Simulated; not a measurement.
**InTe: density, localisation and related maps**

Input

```
crystal:
  lattice:
    - [-4.30882493, 4.30882493, 3.60053975]
    - [4.30882493, -4.30882493, 3.60053975]
    - [4.30882493, 4.30882493, -3.60053975]
  atoms:
    - { symbol: In, position: [0.75, 0.75, 0.0] }
    - { symbol: In, position: [0.25, 0.25, 0.0] }
    - { symbol: In, position: [0.25, 0.75, 0.5] }
    - { symbol: In, position: [0.75, 0.25, 0.5] }
    - { symbol: Te, position: [0.67917624, 0.17917625, 0.85835249] }
    - { symbol: Te, position: [0.17917625, 0.32082375, 0.5] }
    - { symbol: Te, position: [0.82082376, 0.67917624, 0.5] }
    - { symbol: Te, position: [0.32082375, 0.82082376, 0.14164751] }
basis:
  ecutwfc: 420
kpoints:
  mp_grid: { grid: [6, 6, 6] }
hamiltonian:
  xc: pbesol
scf:
  occupations: { method: gaussian, width: 0.1 }
output:
  forces: true
  stress: true
  eigenvalues: true
  write_density: true
  write_potential: true
  elf: true
  volumetric_format: npy
relax:
  adjacent_minimum: "off"
  f_tol: 0.005
  max_steps: 80
  cell: { stress_tol: 0.05 }
```

Launched as:

```sh
dft run input.yaml --threads 2 --pin off --max-ram 7168MiB --backend cpu --events-out ev --progress --plain --runs-dir out
```

Below, planes, directions and counts refer to the conventional cell (a = 8.29 Å, b = 8.29 Å, c = 7.08 Å, α = 90.00°, β = 90.00°, γ = 90.00°).

The fields are those of the relaxed geometry.

Space group I4/mcm; a cell that goes back to a database of computed crystals (as listed there, or changed since), not necessarily the ambient phase.

Theory: DFT PBEsol, scalar-relativistic, plane waves, PAW.

The density is the valence pseudo-density of a PAW calculation; it isn't the true density close to the nuclei.

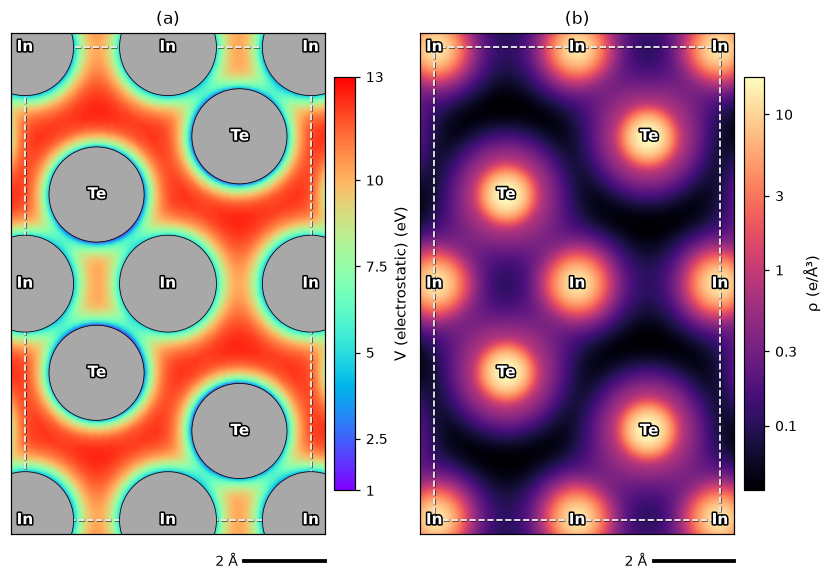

Figure 1. (a) electrostatic potential energy of an electron; (b) valence pseudo-density on the (110) plane of the conventional cell. Grey discs cover the atomic cores in the potential map.

Q: Describe what can be read from this map.

A:
- The section cuts through In and Te sites.
- In–Te (2.83 Å): ρ is about 0.36 e/Å³ halfway.
- Between the atoms the lowest density in this plane is 0.04 e/Å³.
- Outside the cores the potential energy rises away from the atoms and is highest about 2.1 Å from the nearest atoms; its zero is arbitrary.

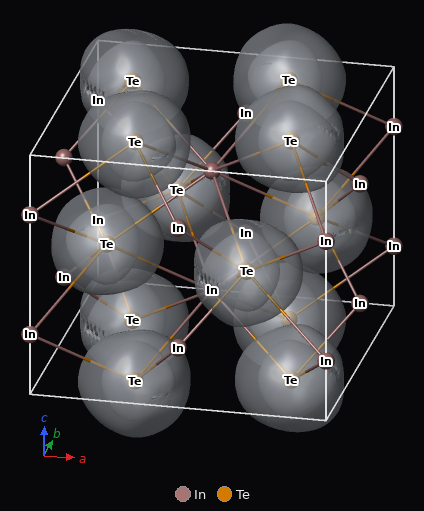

Figure 2. Isosurface of the ELF at 0.55 (grey), seen at an oblique angle. Core shells and regions of very low density are left out. Sticks mark near contacts.

Q: What do the ELF domains correspond to?

A: The ELF exceeds this value in eight regions on Te in which the atom's valence shell and bonds are merged, counted in one cell of 16 atoms. Any copies at cell faces, edges or corners count once. Along the contacts the grid gives the following. In–Te (2.83 Å): the ELF peaks at about 0.65 in the valence shell of Te, 1.3 Å from its nucleus, and is about 0.60 at the midpoint.

Q: Does the calculation make it a metal, or give it a gap?

A: It is gapless in this calculation (a metal or semimetal).

Timing: the PBEsol cell relaxation behind this (8 atoms in its input) needed 1.9 min on 2 threads of Arm Neoverse V2, with a peak memory of 0.83 GiB. The host was shared with other jobs. The program was a development build.
